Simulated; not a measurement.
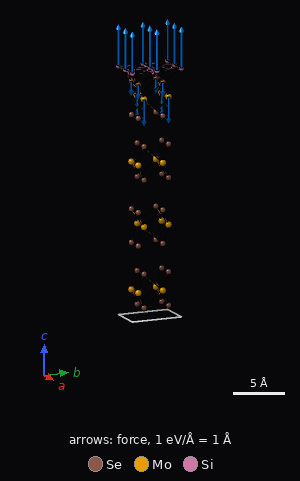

Starting geometry of a slab of composition SiMo$_{4}$Se$_{8}$ (cut from the P6_3/mmc phase) with the computed forces as blue arrows. A ball-and-stick model of the 2 × 2 repeat of the cell, outlined in the plane, without the vacuum, seen slightly off an axis.

Case: Si put at a hollow Se-Se-Se site. The slab is the (0 0 1) face of MoSe2 with Si on it. 6 atoms are held fixed.

Computed with DFT PBE+D3(BJ), scalar-relativistic, plane waves, PAW.

Input
```yaml
crystal:
  lattice:
    - [3.2761977891, 0.0, 0.0]
    - [-1.6380988945, 2.8372705132, 0.0]
    - [0.0, 0.0, 41.4467184635]
  atoms:
    - { symbol: Se, position: [0.3333333333, 0.6666666667, 0.205082581] }
    - { symbol: Mo, position: [0.6666666667, 0.3333333333, 0.2454846209] }
    - { symbol: Se, position: [0.3333333333, 0.6666666667, 0.2858866607] }
    - { symbol: Se, position: [0.6666666667, 0.3333333333, 0.3586745922] }
    - { symbol: Mo, position: [0.3333333333, 0.6666666667, 0.399076632] }
    - { symbol: Se, position: [0.6666666667, 0.3333333333, 0.4394786718] }
    - { symbol: Se, position: [0.3333333333, 0.6666666667, 0.5122666033] }
    - { symbol: Mo, position: [0.6666666667, 0.3333333333, 0.552668643] }
    - { symbol: Se, position: [0.3333333333, 0.6666666667, 0.5930706829] }
    - { symbol: Se, position: [0.6666666667, 0.3333333333, 0.6658586144] }
    - { symbol: Mo, position: [0.3333333333, 0.6666666667, 0.7062606541] }
    - { symbol: Se, position: [0.6666666667, 0.3333333333, 0.746662694] }
    - { symbol: Si, position: [0.0, 0.0, 0.7789933597], spin: 2.0 }
basis:
  ecutwfc: 420
kpoints:
  mp_grid: { grid: [9, 9, 1] }
hamiltonian:
  xc: pbe
  dispersion: d3bj
scf:
  occupations: { method: gaussian, width: 0.05 }
output:
  forces: true
  eigenvalues: true
  populations: true
magnetization:
  spin_polarized: true
relax:
  adjacent_minimum: "off"
  f_tol: 0.03
  max_steps: 70
  constraints: [{ sites: [0, 1, 2, 3, 4, 5] }]
efield:
  axis: 3
  dipole_correction: true
  ramp_width: 0.04
```

Run as
```bash
dft run input.yaml --threads 4 --pin off --max-ram 10240MiB --backend cpu --events-out ev --progress --plain --runs-dir out
```

Q: Is this structure relaxed? If not, where do the atoms go?

A: It isn't relaxed: the largest force vector, on Si13, is 4.34 eV/Å. The final displacements follow the starting forces only in part (cosine between the two patterns 0.77). After 7 accepted moves (8 points after the start) the energy has fallen by 1.753 eV per cell of the calculation. The largest force component goes from 4.3 to 0.0072 eV/Å. The line search rejected the trial step at point 5 of the run, counted from 0. The largest move is that of Si13, 0.98 Å along the normal (+c). By element the largest moves are Si 0.98 Å, Se 0.07 Å, Mo 0.01 Å. The cell doesn't change. Among the contacts that change: Se12–Si13 2.318 → 2.934 Å, Mo11–Se12 2.526 → 2.572 Å, Se10–Mo11 2.526 → 2.520 Å. The program noted that the starting moments weren't kept.

Limits of the set-up: the periodic images lie only 3.3 Å apart, so the values are limited by the cell's size.

Timing: the PBE+D3(BJ) relaxation behind this (13 atoms in its input) took 3.9 min of wall time on 4 threads of Intel Xeon 6975P-C (Granite Rapids), with a peak memory of 1.8 GiB. The host was shared, and the program was a development build.
